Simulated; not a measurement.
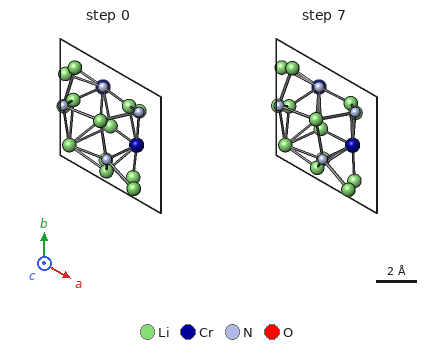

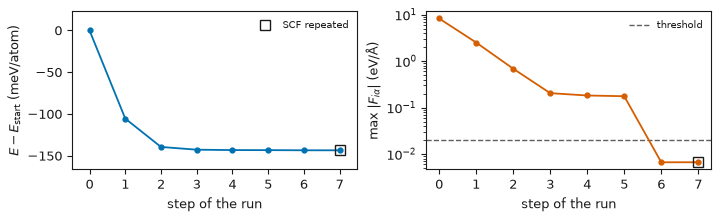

First and last geometry of a relaxation of a crystal of Li$_{14}$Cr$_{2}$N$_{8}$O (set up in P-3), with the history of the run. The picture is a ball-and-stick view of the cell of the calculation (origin shifted), seen along the c axis.

Method: DFT, PBE, plane-wave PAW, default files, scalar-relativistic. (plane-wave cutoff 420 eV; k-point mesh 5 × 5 × 3; occupations fermi dirac; smearing width 0.02 eV; no spin polarisation; atoms relaxed in a fixed cell; force threshold 0.02 eV/Å; at most 60 steps)

Did the run converge, and what did it change?

Answer. It converged. The energy falls by 143 meV per atom in 6 accepted moves (7 points after the start). The largest force component goes from 8.3 to 0.0067 eV/Å. 1 step only repeated the SCF at the same geometry. The largest moves, 0.32 Å, are those of Li atoms. Largest moves by element: Li 0.32 Å, Cr 0.17 Å, N 0.10 Å. O stays in place. The cell doesn't change. Some distances before and after: Li–Li 1.987 → 2.443 Å, Li–O 2.384 → 2.081 Å, Li–Li 2.639 → 2.340 Å, Li–Li 2.691 → 2.423 Å. Bond angles that change, for instance: N–Li–O 98.3° → 109.0°, N–Li–N 119.8° → 109.7°, N–Li–O 99.5° → 107.5°. The space group stays P-3 (No. 147).

| step | E − E(0), meV/atom | largest force component, eV/Å | note |
| --- | --- | --- | --- |
| 0 | 0.00 | 8.2926 |  |
| 1 | -105.44 | 2.5183 |  |
| 2 | -139.35 | 0.6890 |  |
| 3 | -142.63 | 0.2047 |  |
| 4 | -143.10 | 0.1823 |  |
| 5 | -143.16 | 0.1758 |  |
| 6 | -143.36 | 0.0067 |  |
| 7 | -143.36 | 0.0067 | same geometry, SCF repeated |

The run behind this (25 atoms in its input) took 1.7 min of wall time on one thread of Intel Xeon Platinum 8488C (Sapphire Rapids). The command was `dft run input.yaml --threads 1 --pin off --max-ram 2560MiB --backend cpu --events-out ev --progress --plain --runs-dir out`. The host was shared with other jobs. The program was a development build.
